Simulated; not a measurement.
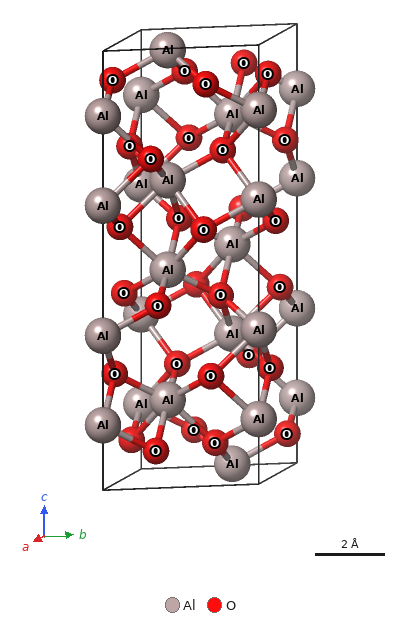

The structure as given in the input (ball-and-stick view of the cell 3 times as large as that of the calculation, set on its symmetry axes, seen slightly off an axis). An atom can appear more than once, as a periodic image.

# Single-point calculation, with input and output: Al2O3

- system: Al2O3 (10 atoms in the cell)
- method: DFT, r2SCAN, plane waves, PAW, no spin polarisation

The structure derives from an entry of the Crystallography Open Database.

## Output
```
Engine: dft, x86_64-unknown-linux-gnu
Pseudopotentials: kind: paw
Pseudopotential: Al, paw, valence charge 3, recommended cutoff 500 eV (meta_gga), Al.paw
Pseudopotential: O, paw, valence charge 6, recommended cutoff 500 eV (meta_gga), O.paw
Functional definition: r2SCAN
  parameter k0 = 0.174
  parameter k1 = 0.065
  parameter a1 = 4.9479
  exchange = r2scan_x(k0 = k0, k1 = k1, a1 = a1)
  correlation = r2scan_c
Crystal: 10 atoms, lattice volume = 84.965 Å³
Basis set: ecut = 500 eV, 2169 PW (Γ), exchange–correlation on 160×160×160 points (64 copies of the dense FFT grid, shifted against one another)
Bands: 34, of which v1, the nominal top of the filled ones, is band 24 counted from 1 (23 counted from 0)
Symmetry: 12 space group operations
Space group: R-3c (ITA 167), of the structure as read, at distance tolerance 4.4e-5 Å
k-points: 32 of 216
Non-local potential: Al, projectors of the file, l = 0: 2, l = 1: 2, l = 2: 1
Non-local potential: O, projectors of the file, l = 0: 2, l = 1: 2, l = 2: 1
PAW form: soft (Blöchl's): semilocal exchange-correlation on the pseudo side does not see the compensation charge
PAW frozen core: Al, regenerated for the run's functional (the file was generated under x = pbe(κ = 0.804, μ = 0.2195149727645171), c = pbe(β = 0.06672455060314922))
PAW frozen core: O, regenerated for the run's functional (the file was generated under x = pbe(κ = 0.804, μ = 0.2195149727645171), c = pbe(β = 0.06672455060314922))
PAW one-centre angular grid: Al, 302 points (default); XC on 160 Gauss nodes
PAW one-centre angular grid: O, 302 points (default); XC on 160 Gauss nodes
Initial density: superposition of atomic densities (neutral atoms: chi_scale 0, normalization atom), corrected by the library's trained network
Initial wavefunctions: pseudopotential atomic-orbital guess
Functional: x = r2scan, c = r2scan; τ floored in thin density (d = 2e-4 eV/Å³)
SCF iter   1: F=—  HF=-5590.107332 eV  |F-HF|=—  |Δ(HF+E_count)|=         —  Δρ=8.07e-3  dr2=5.21e-2  dr2_τ=6.29e-1  ethr=1.77e-3  ⟨swp⟩=8.1  Hψ=6028  notcnv=0  defer=3
preconditioner: auto → Resta (q_TF=auto, 2.481 Å⁻¹)  ε∞=3.2  [insulator: Δε(μ)=7.058 eV  Ē_g=19.005 eV  σ=0.020 eV  W_gap=1.00  n_scr=20 (ndim 8)  ℏωp=27.9 eV  f_vac=0.000  D(μ)=0.00/eV (n_scr^D=0)  ε∞_Penn≈3.2]
SCF iter   2: F=—  HF=-5590.630060 eV  |F-HF|=—  |Δ(HF+E_count)|=   5.23e-1  Δρ=5.83e-3  dr2=2.21e-2  dr2_τ=1.00e-3  ethr=1.09e-4  ⟨swp⟩=3.2  Hψ=2529  notcnv=0  defer=122
SCF iter   3: F=—  HF=-5590.627234 eV  |F-HF|=—  |Δ(HF+E_count)|=   2.83e-3  Δρ=2.33e-3  dr2=3.68e-3  dr2_τ=2.22e-4  ethr=4.60e-5  ⟨swp⟩=3.0  Hψ=2116  notcnv=0  defer=90
automatic band count: iteration 3 solves 33 bands in place of 34: the levels show a gap, and the empty bands left out lie too high to hold charge; the band table lists the bands solved (type scf.n_extra_bands for more)
SCF iter   4: F=—  HF=-5590.626608 eV  |F-HF|=—  |Δ(HF+E_count)|=   6.27e-4  Δρ=6.97e-4  dr2=4.15e-4  dr2_τ=4.93e-5  ethr=7.66e-6  ⟨swp⟩=2.0  Hψ=1863  notcnv=0  defer=90
SCF iter   5: F=—  HF=-5590.626552 eV  |F-HF|=—  |Δ(HF+E_count)|=   5.53e-5  Δρ=3.23e-4  dr2=8.97e-5  dr2_τ=1.46e-6  ethr=8.65e-7  ⟨swp⟩=2.0  Hψ=1675  notcnv=0  defer=90
SCF iter   6: F=—  HF=-5590.626538 eV  |F-HF|=—  |Δ(HF+E_count)|=   1.38e-5  Δρ=9.62e-5  dr2=7.78e-6  dr2_τ=1.46e-7  ethr=1.87e-7  ⟨swp⟩=2.1  Hψ=1648  notcnv=0  defer=90
SCF iter   7: F=—  HF=-5590.626537 eV  |F-HF|=—  |Δ(HF+E_count)|=   1.49e-6  Δρ=1.19e-5  dr2=1.18e-7  dr2_τ=2.32e-9  ethr=1.62e-8  ⟨swp⟩=2.0  Hψ=1541  notcnv=0  defer=90
SCF iter   8: F=-5590.626537 eV  HF=-5590.626537 eV  |F-HF|=7.75e-10  |Δ(HF+E_count)|=   2.41e-8  Δρ=1.42e-6  dr2=1.60e-9  dr2_τ=1.04e-10  ethr=2.08e-10  ⟨swp⟩=11.1  Hψ=4648  notcnv=0
SCF 1 converged in 8 iterations: F = -5590.626537 eV  dr2 = 1.60e-9
  greatest PAW one-centre occupation: 0.866 electrons in one spin orbital (limit 2), on the O atom at site 9 (counted from 0), in its partial waves of l = 0
```

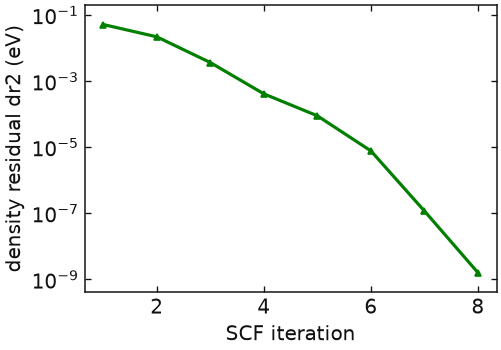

Convergence of the self-consistent field: density residual dr2 against the SCF iteration. The residual falls at every step.

```
SCF converged after 8 iterations
Free energy (F): -5590.626537 eV
Harris-Foulkes:  -5590.626537 eV  (|F-HF|=7.75e-10)
Internal energy: -5590.626537 eV  (E = F + TS)
E sigma→0 (E₀):  -5590.626537 eV
Fermi energy:    10.914198 eV
--- Per-component energies (eV) ---
  E_band       = 34.373306
  E_kinetic    = 1193.070984
  E_local      = -1987.092486  (includes V_loc(G=0)·N_el)
  E_nonlocal   = 318.375782
  E_hartree    = 741.361550
  E_xc         = -601.456697
  E_vxc        = -779.024342  (∫ρ·V_xc dr)
  E_paw        = -2856.704852  (= ΣΔE_a)
  E_vpaw       = -240.905471  (= ΣTr[D̂ρ^β])
  E_aug_tail   = 0.006172  (compensation charges beyond the density's cutoff)
  E_vtau       = 47.217618  (kinetic-family band-sum trace: ∫τ·v_τ [+ j·A + Jᵃ·Aᵃ] dr)
  E_ewald      = -2397.754912
  E_core_change = -0.432078  (= ΣΔE_core)
  E_smearing   = -0.000000  (= −TS)
  E_closure    = 0.000000  (closes the sum)
  Σ components = -5590.626537   (vs F -5590.626537, Δ=0.00e0)
--- Forces (eV/Å), atoms counted from 1 ---
  atom   1  Al    -0.00000000     0.00000000    -0.00079539
  atom   2  Al    -0.00000000    -0.00000000     0.00079539
  atom   3  Al     0.00000000     0.00000000     0.00079539
  atom   4  Al     0.00000000     0.00000000    -0.00079539
  atom   5  O     -0.00270102     0.00000000     0.00000000
  atom   6  O      0.00135051    -0.00233915     0.00000000
  atom   7  O      0.00135051     0.00233915     0.00000000
  atom   8  O      0.00270102     0.00000000    -0.00000000
  atom   9  O     -0.00135051     0.00233915    -0.00000000
  atom  10  O     -0.00135051    -0.00233915     0.00000000
  max |Σ_I F_I| component: 3.90e-18 eV/Å
--- Stress (GPa, compression-positive) ---
       -0.033296      -0.000000      -0.000000
       -0.000000      -0.033296      -0.000000
       -0.000000      -0.000000      -0.004490
  P = ⅓ Tr σ = -0.0237 GPa (-0.237 kbar)
--- Band table (eV; the first three rows and the last of 32) ---
  k-point 0: bands = ["-12.8438", "-10.5624", "-10.2881", "-10.2881", "-9.9811", "-9.9811", "0.4063", "1.4173", "1.7421", "1.7421", "2.8608", "2.9749", "2.9749", "4.0047", "4.4112", "5.8864", "5.8864", "6.0113", "6.0113", "6.8258", "6.8258", "7.2981", "7.2981", "7.3465", "14.4819", "17.4807", "19.3050", "19.9639", "19.9639", "20.0372", "20.7748", "20.8138", "20.8138"]
  k-point 1: bands = ["-12.7014", "-10.6333", "-10.3654", "-10.3149", "-10.0461", "-9.9906", "0.5589", "1.1532", "1.5670", "2.3102", "2.3765", "2.9147", "3.8532", "4.5522", "4.6702", "5.4169", "5.7758", "5.9189", "6.0821", "6.4646", "6.6356", "6.9905", "7.2559", "7.2902", "15.1102", "17.9990", "18.8035", "19.5490", "19.6858", "19.8946", "21.0210", "21.0581", "21.3044"]
  k-point 2: bands = ["-12.2976", "-11.0762", "-10.3415", "-10.3131", "-10.1846", "-10.0518", "0.7381", "1.1763", "1.4327", "2.2105", "2.9975", "3.4731", "4.2805", "4.8907", "5.0276", "5.1729", "5.4773", "5.5792", "5.8702", "5.9498", "6.4722", "6.7775", "7.1035", "7.1493", "16.4518", "18.2315", "18.5184", "18.9253", "19.2870", "19.9084", "20.7446", "20.7705", "21.3109"]
  k-point 31: bands = ["-11.8567", "-11.8567", "-10.1519", "-10.1519", "-10.1519", "-10.1519", "1.7232", "1.7232", "2.8577", "2.8577", "2.8577", "2.8577", "3.2478", "3.2478", "5.0667", "5.0667", "5.3068", "5.3068", "5.3068", "5.3068", "6.9514", "6.9514", "6.9514", "6.9514", "16.9729", "16.9729", "19.5376", "19.5376", "21.0377", "21.0377", "21.1912", "21.1912", "21.1912"]
```

This output came from the following input.

## Input
```yaml
crystal:
  lattice:
    - [2.3795714509, 1.3738462177, 4.3316358116]
    - [-2.3795714509, 1.3738462177, 4.3316358116]
    - [0.0, -2.7476924354, 4.3316358116]
  atoms:
    - { symbol: Al, position: [0.8519165699, 0.8519165699, 0.8519165699] }
    - { symbol: Al, position: [0.6480834301, 0.6480834301, 0.6480834301] }
    - { symbol: Al, position: [0.1480834301, 0.1480834301, 0.1480834301] }
    - { symbol: Al, position: [0.3519165699, 0.3519165699, 0.3519165699] }
    - { symbol: O, position: [0.0563854983, 0.4436145017, 0.75] }
    - { symbol: O, position: [0.75, 0.0563854983, 0.4436145017] }
    - { symbol: O, position: [0.4436145017, 0.75, 0.0563854983] }
    - { symbol: O, position: [0.9436145017, 0.5563854983, 0.25] }
    - { symbol: O, position: [0.25, 0.9436145017, 0.5563854983] }
    - { symbol: O, position: [0.5563854983, 0.25, 0.9436145017] }
basis:
  ecutwfc: "500 eV"
kpoints:
  mp_grid: { grid: [6, 6, 6] }
hamiltonian:
  xc: r2scan
scf:
  occupations: { method: gaussian, width: 0.02 }
output:
  forces: true
  eigenvalues: true
  stress: true
```

Launch command:
```bash
dft run input.yaml --threads 4 --pin off --max-ram 10240MiB --backend cpu --events-out ev --progress --plain --runs-dir out
```

## Summary

| quantity | value |
| --- | --- |
| outcome | converged |
| space group (tolerance 0.01 Å) | R-3c (167) |
| electrons treated | 48 |
| free energy | −5590.6265 eV |
| Fermi energy | 10.914 eV |
| gap on the k-point mesh | 7.14 eV |
| pressure | −0.02 GPa |
| largest force (length of the vector) | 0.003 eV/Å |
| hardware | 4 threads of Intel Xeon (Granite Rapids), 32 GiB of memory available, shared host |
| wall time | 1.9 s (CPU time 6.8 s) |
| peak memory | 0.74 GiB |

## Notes

Settings noted for this run: basis.ecutwfc set to 500 eV (from 500).
